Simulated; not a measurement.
System: NbRu₃, space group Pm-3m (No. 221).

Starting cell:
```
CELL_PARAMETERS angstrom
3.88000 0.00000 0.00000
0.00000 3.88000 0.00000
0.00000 0.00000 3.88000
ATOMIC_POSITIONS crystal
Nb 0.00000 0.00000 0.00000
Ru 0.00000 0.50000 0.50000
Ru 0.50000 0.00000 0.50000
Ru 0.50000 0.50000 0.00000
```

How it was computed, with an electronic-structure code: volume and cell lengths of one structure relaxed by several density functionals; plane waves with PAW datasets, Γ-centred k mesh. All runs: no spin polarisation.

occupations Gaussian; smearing width 0.1 eV.

The space group named is that of the starting cell.

What does the calculation give for the volume by functional? The cases: PBE+D3(BJ); LDA; PBE.

LDA gives 14.018 Å³/atom, PBE+D3(BJ) 14.364 Å³/atom and PBE 14.761 Å³/atom.

| functional | volume (Å³/atom) |
| --- | --- |
| PBE+D3(BJ) | 14.364 |
| LDA | 14.018 |
| PBE | 14.761 |

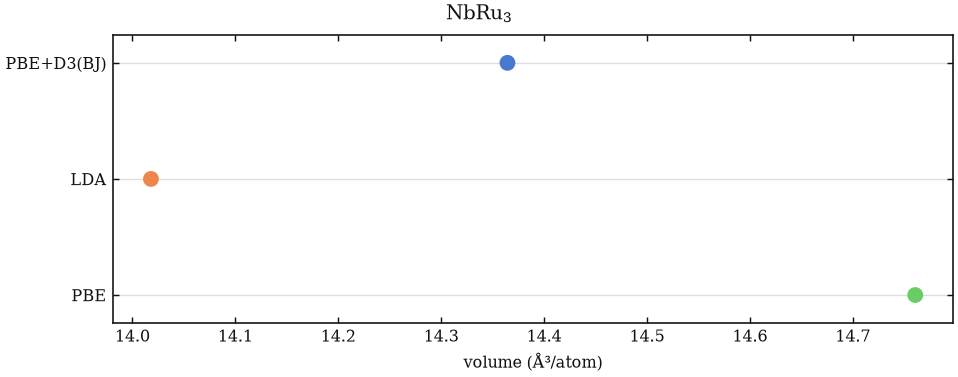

Run times: 3 of the runs behind this (inputs of 4 atoms) took 44 to 47 s of wall time each, on one thread of Intel Xeon Platinum 8259CL (Skylake/Cascade Lake). The hosts were shared, so the times are rough. The program was a development build.
